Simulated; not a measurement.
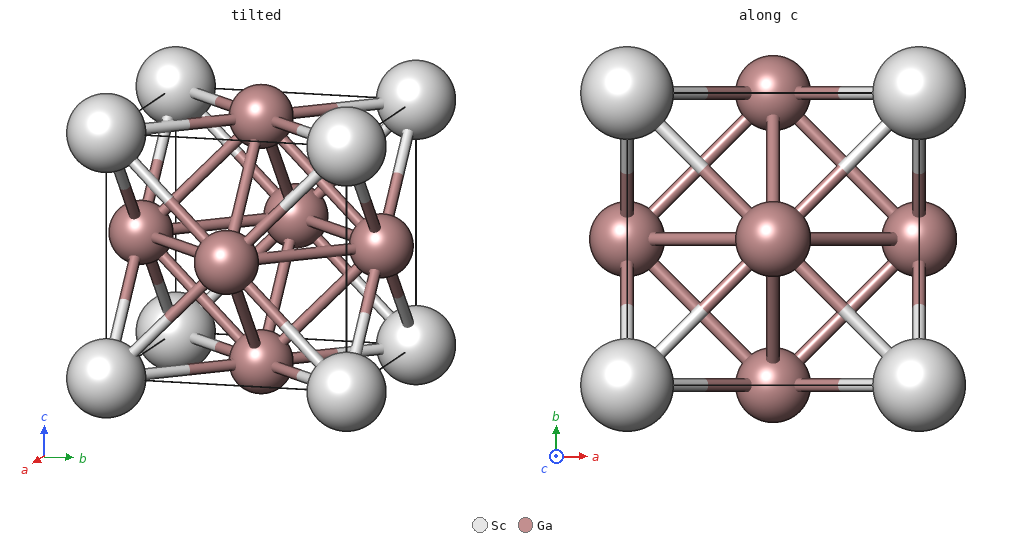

Structure drawing (ball-and-stick), viewed slightly off an axis and along the c axis. One conventional unit cell is framed, with atoms on its boundary repeated. Cell: a = 4.12 Å, b = 4.12 Å, c = 4.12 Å, α = 90.00°, β = 90.00°, γ = 90.00°.

It goes back to a structure as deposited in the Crystallography Open Database. Earlier steps of the study may have refined or changed the cell and positions. It was the input of a calculation with the program.

Characterise what is shown.

Answer. The formula is ScGa$_{3}$. Symmetry: Pm-3m (No. 221), primitive cubic lattice. Among the common structure types it is Cu₃Au (L1₂) type. It has 4 atoms to the cell (1 Sc, 3 Ga). Each Sc has twelve Ga in a cuboctahedral arrangement at about 2.9 Å. Around each Ga lie eight Ga and four Sc in a cuboctahedral arrangement (about 2.9 Å to Ga, 2.9 Å to Sc). The bonds build a three-dimensional framework.

The calculation used DFT LDA, scalar-relativistic, plane waves, PAW, with an energy cutoff of 420 eV, a 12×12×12 grid in reciprocal space, Gaussian smearing of 0.1 eV, no spin polarisation.

Predict the gap.

Answer. No gap: in this calculation bands cross the Fermi level.

What are the atomic charges by Bader's partition?

Answer. Sc +1.25 e; Ga -0.41 e.

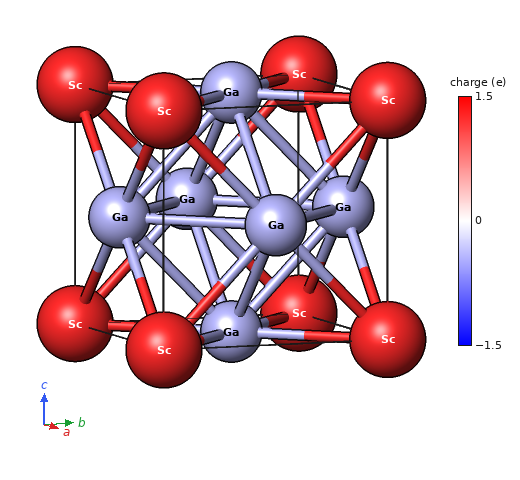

The atoms coloured by those charges. The run's cell of 4 atoms is drawn.

Is the structure relaxed at this level of theory?

Answer. No. All forces vanish to within 0.01 eV/Å. The pressure is -6.8 GPa, so the cell would contract.

Timing: the LDA single point behind this (4 atoms in its input) took 35 s (wall time) on one thread of AMD EPYC 7R43 (Zen 3), with a peak memory of 0.51 GiB. Launch command: `dft run input.yaml --threads 1 --pin off --max-ram 2560MiB --backend cpu --events-out ev --progress --plain --runs-dir out`. The host was shared, and the program was a development build.
